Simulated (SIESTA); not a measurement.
# A series of single points on WTe₂

System: WTe₂ (Pmn2₁, 12 atoms in the cell).
Method: Kohn-Sham DFT of a periodic cell, PBE, PseudoDojo 0.4 standard NC, numerical atomic orbitals, no spin polarisation (SIESTA 5.4.2).

The 7 runs differ only in the geometry, by an even scaling of the cell at fixed fractional positions. The structure derives from an entry of the Crystallography Open Database.

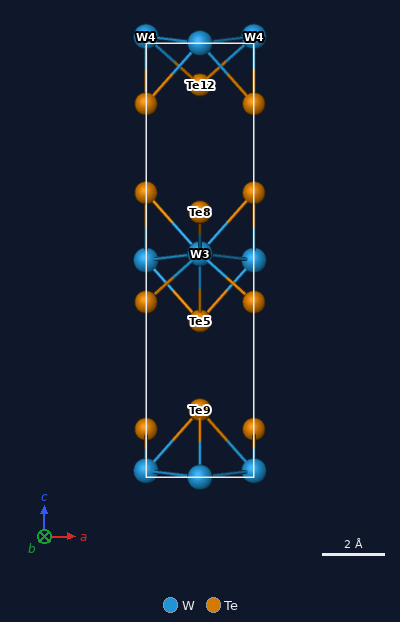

Figure 1. The structure of run 4 (ball-and-stick view of the cell of the calculation, along the b axis; atoms are numbered from 1 in the order of the input).

### Input of run 4
```
SystemName                      Te2W
SystemLabel                     Te2W
NumberOfSpecies                 2
NumberOfAtoms                   12
%block ChemicalSpeciesLabel
  1  74 W
  2  52 Te
%endblock ChemicalSpeciesLabel

LatticeConstant                 1.0 Ang
%block LatticeVectors
     3.4960000000     0.0000000000     0.0000000000
     0.0000000000     6.2820000000     0.0000000000
     0.0000000000     0.0000000000    14.0700000000
%endblock LatticeVectors
AtomicCoordinatesFormat         Fractional
%block AtomicCoordinatesAndAtomicSpecies
     0.0000000000     0.9005000000     0.5000000000  1  W
     0.5000000000     0.0995000000     0.0000000000  1  W
     0.5000000000     0.5414000000     0.5149000000  1  W
     0.0000000000     0.4586000000     0.0149000000  1  W
     0.5000000000     0.8002000000     0.3600000000  2  Te
     0.0000000000     0.1998000000     0.8600000000  2  Te
     0.0000000000     0.8517000000     0.1107000000  2  Te
     0.5000000000     0.1483000000     0.6107000000  2  Te
     0.5000000000     0.3559000000     0.1551000000  2  Te
     0.0000000000     0.6441000000     0.6551000000  2  Te
     0.0000000000     0.2941000000     0.4035000000  2  Te
     0.5000000000     0.7059000000     0.9035000000  2  Te
%endblock AtomicCoordinatesAndAtomicSpecies

%block kgrid.MonkhorstPack
    8   0   0  0.0
    0   5   0  0.0
    0   0   2  0.0
%endblock kgrid.MonkhorstPack
XC.Functional                   GGA
XC.Authors                      PBE
PAO.BasisSize                   DZP
PAO.EnergyShift                 0.01 Ry
Mesh.Cutoff                     800 Ry
OccupationFunction              FD
ElectronicTemperature           0.05 eV
MaxSCFIterations                120
SCF.MustConverge                false
SCF.Mixer.Method                Pulay
SCF.Mixer.Weight                0.25
SCF.Mixer.History               8
SCF.DM.Tolerance                5.0e-05
SCF.H.Tolerance                 1.0e-03 eV
WriteForces                     true
Charge.Mulliken                 end
```

Command:
```bash
siesta < Te2W.fdf > Te2W.out 2>&1
```

Run 5 differs from it as follows:
```diff
-     3.4960000000     0.0000000000     0.0000000000
-     0.0000000000     6.2820000000     0.0000000000
-     0.0000000000     0.0000000000    14.0700000000
+     3.5191529926     0.0000000000     0.0000000000
+     0.0000000000     6.3236038615     0.0000000000
+     0.0000000000     0.0000000000    14.1631815235
```

### Results, with one run withheld

| run | volume per atom (Å³) | free energy per atom, from the lowest run given (meV) | pressure (GPa) |
| --- | --- | --- | --- |
| 1 | 24.205 | 72.30 | 11.46 |
| 2 | 24.720 | 40.68 | 8.30 |
| 3 | 25.235 | 18.55 | 5.52 |
| 4 | 25.750 | 5.02 | 2.96 |
| 5 | 26.265 | ? | ? |
| 6 | 26.780 | 0.00 | −1.20 |
| 7 | 27.295 | 6.85 | −3.02 |

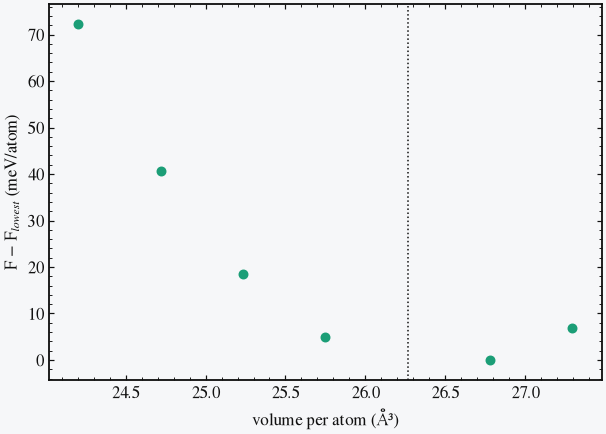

Figure 2. Free energy per atom of the runs given; the dotted line marks run 5.

What should run 5 give?

A cubic polynomial in V^(−2/3) (the Birch–Murnaghan form), fitted to the 6 runs given, misses them by at most 0.04 meV per atom. With x = V^(−2/3) − 0.11505 Å⁻², it reads F = 7.5823 + 7424.3 x + 1.5638e+06 x² + 6.2848e+06 x³ (meV per atom). At run 5 it gives −0.88 meV per atom, and the run itself gives −0.84. The slope of the fit gives a pressure −dF/dV of 0.75 GPa there, and the run prints 0.77 GPa. The fit has its minimum at 26.452 Å³ per atom, where V d²F/dV² gives 104 GPa. Cell shape and fractional positions are held, so this is the stiffness under even scaling; the relaxed bulk modulus wasn't computed and can be far lower in a crystal of layers, chains or molecules like this one.

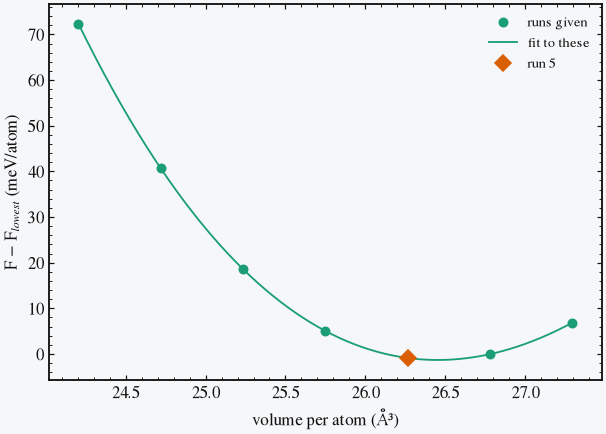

Figure 3. The fit and the withheld run.

### Some lines of the output (run 5)
```
[...]
outcell: Cell volume (Ang**3)        :    315.1836
stepf: Fermi-Dirac step function
siesta: Etot    =    -31047.804743
siesta: FreeEng =    -31047.832037
        iscf     Eharris(eV)        E_KS(eV)     FreeEng(eV)     dDmax    Ef(eV) dHmax(eV)
siesta: E_KS(eV) =           -31070.9572
siesta: E_KS - E_eggbox =    -31070.9572
siesta: Etot    =    -31070.957223
siesta: FreeEng =    -31070.977661
siesta:         Fermi =      -3.299598
siesta: Cell volume =        315.183610 Ang**3
    Orbital volume contribution        =           8.127265 eV
```

Notes: Points of doubt noted for this run: short basis over semicore shells. Spin–orbit coupling is left out, which matters for W. With a small basis of atomic orbitals these values can differ much from converged plane-wave results.

Run times: 7 timed runs behind this (PBE single point; inputs of 12 atoms) needed 2.1 to 2.4 min of wall time each (median 2.2 min), on one thread of Arm Neoverse V2. The hosts were shared with other jobs.
